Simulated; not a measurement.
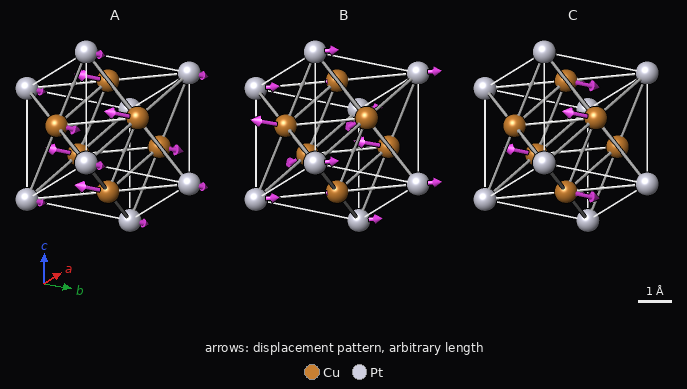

Three optical modes of a crystal of Cu₃Pt at the zone centre, in no order (one member of each degenerate set). The pink arrows are the displacements of the atoms (eigenvector over the root of the mass), of arbitrary overall length and sign. Style: ball-and-stick. Shown: the cell of the calculation, from a free direction.

Method: DFT LDA, scalar-relativistic, plane waves, PAW. Settings: plane-wave cutoff 420 eV; k-point mesh 12 × 12 × 12; occupations fermi dirac; smearing width 0.15 eV; no spin polarisation.

The frequencies depend somewhat on the k-mesh and the smearing.

### Order them from the lowest to the highest frequency (imaginary ones first).

B (144 cm⁻¹), C (192 cm⁻¹), A (248 cm⁻¹). B, T₁u: The kinetic energy is shared as Cu 70 %, Pt 30 %. C, T₂u: The Pt atoms stay at rest; all motion is along b; atoms of one kind move against one another, with no net shift of their sublattice. A, T₁u: All motion is along b; the kinetic energy is shared as Cu 80 %, Pt 20 %. The crystal is metallic in this run.

A run of the LDA phonon calculation behind this took 6.3 min of wall time on one thread of Arm Neoverse V2, with a peak memory of 2.2 GiB. Command: `dft run input.yaml --threads 1 --pin off --max-ram 3072MiB --backend cpu --events-out ev --progress --plain --runs-dir out`. The host was shared, so the time is rough. The program was a development build.
